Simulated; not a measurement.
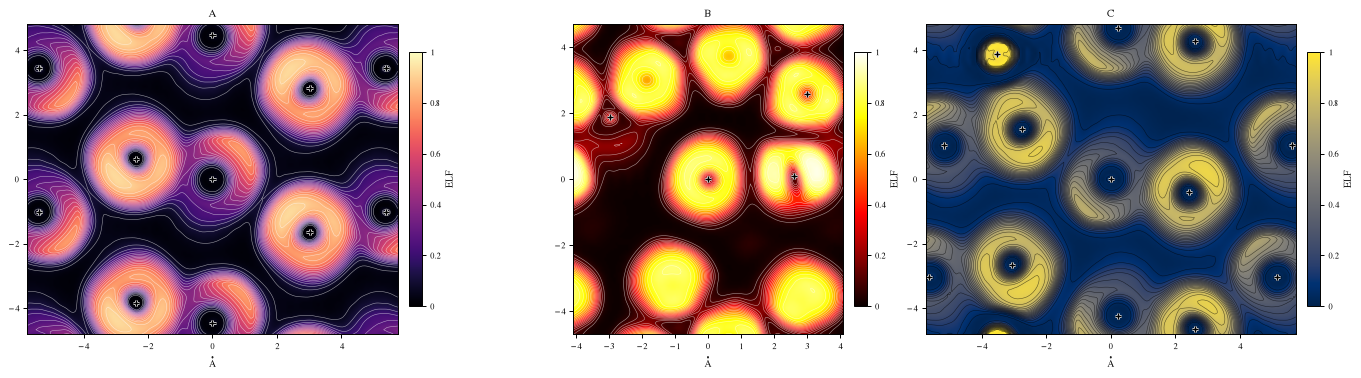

The ELF of 3 systems, each on a plane through atoms (crosses mark nuclei in the plane).

The calculation used DFT PBE, scalar-relativistic, plane waves, PAW.

System 1: LiGe16S16 (cell charge +1, with a compensating background) (cell with a defect), the (11̄0) plane of the calculation cell. 

```
CELL_PARAMETERS angstrom
0.00000 7.32964 -4.45824
0.00000 -7.32964 -4.45824
-10.78541 0.00000 0.00000
ATOMIC_POSITIONS crystal
Ge 0.12015 0.50467 0.12435
Ge 0.36366 0.23869 0.10685
Ge 0.88818 0.76310 0.12746
Ge 0.62949 0.99469 0.12448
Ge 0.11162 0.23587 0.86854
Ge 0.36103 0.98640 0.86850
Ge 0.81896 0.42228 0.94178
Ge 0.54729 0.69346 0.94120
Ge 0.01585 0.13928 0.36654
Ge 0.26444 0.89082 0.36657
Ge 0.80982 0.43006 0.42412
Ge 0.55522 0.68504 0.42466
Ge 0.25742 0.62356 0.62377
Ge 0.48053 0.35550 0.62706
Ge 0.02185 0.89674 0.58532
Ge 0.74905 0.13286 0.62411
S 0.08771 0.45173 0.34689
S 0.31745 0.19242 0.33301
S 0.84258 0.71748 0.35018
S 0.57689 0.96276 0.34706
S 0.17875 0.31035 0.64566
S 0.43573 0.05382 0.64571
S 0.95549 0.58428 0.62447
S 0.70969 0.83065 0.62469
S 0.42129 0.54797 0.13681
S 0.67294 0.29608 0.13695
S 0.19253 0.81553 0.14420
S 0.94055 0.06734 0.14420
S 0.79730 0.15409 0.85010
S 0.06484 0.93961 0.82287
S 0.53671 0.41163 0.85204
S 0.27907 0.67200 0.84984
Li 0.79796 0.67239 0.78022
```

System 2: GeS, the (11̄0) plane of the calculation cell. Space group Pnma; a cell that goes back to a database of computed crystals (as listed there, or changed since), not necessarily the ambient phase.

```
Ge S
1.0
     0.00000    7.32964   -4.45824
     0.00000   -7.32964   -4.45824
   -10.78541    0.00000    0.00000
Ge S
16 16
Direct
  0.13024 0.50524 0.12597
  0.38024 0.25524 0.12597
  0.88024 0.75524 0.12597
  0.63024 0.00524 0.12597
  0.11976 0.24476 0.87403
  0.36976 0.99476 0.87403
  0.86976 0.49476 0.87403
  0.61976 0.74476 0.87403
  0.00524 0.13024 0.37403
  0.25524 0.88024 0.37403
  0.75524 0.38024 0.37403
  0.50524 0.63024 0.37403
  0.24476 0.61976 0.62597
  0.49476 0.36976 0.62597
  0.99476 0.86976 0.62597
  0.74476 0.11976 0.62597
  0.06122 0.43622 0.34707
  0.31122 0.18622 0.34707
  0.81122 0.68622 0.34707
  0.56122 0.93622 0.34707
  0.18878 0.31378 0.65293
  0.43878 0.06378 0.65293
  0.93878 0.56378 0.65293
  0.68878 0.81378 0.65293
  0.43622 0.56122 0.15293
  0.68622 0.31122 0.15293
  0.18622 0.81122 0.15293
  0.93622 0.06122 0.15293
  0.81378 0.18878 0.84707
  0.06378 0.93878 0.84707
  0.56378 0.43878 0.84707
  0.31378 0.68878 0.84707
```

System 3: Si9CO18 (cell charge +1, with a compensating background) (cell with a defect), the (011) plane of the calculation cell. Spin-polarised.

### Which map belongs to which system?

Panel A is system 2, GeS: the plane holds Ge and S. Ge–S (2.46 Å): the ELF peaks at about 0.90 in the valence shell of S, 0.8 Å from its nucleus, and is about 0.65 at the midpoint. Panel B is system 3, Si9CO18: the plane holds Si, O and C. Panel C is system 1, LiGe16S16: the plane holds Ge, S and Li. Li–S (2.45 Å): the ELF peaks at about 0.85 in the valence shell of S, 0.9 Å from its nucleus, and falls to about 0.05 next to Li (a largely ionic contact).

Wall times: PBE single point (32 atoms), 7.3 s on 4 threads of Arm Neoverse V1; PBE relaxation (2 runs, 28 to 33 atoms), 2.1 to 2.7 min each on 4 threads of Intel Xeon Platinum 8259CL (Skylake/Cascade Lake). Launch command: `dft run input.yaml --threads 4 --pin off --max-ram 10240MiB --backend cpu --events-out ev --progress --plain --runs-dir out`. The times give a sense of scale, and aren't a controlled comparison. The hosts were shared, so the times are rough. The program was a development build.
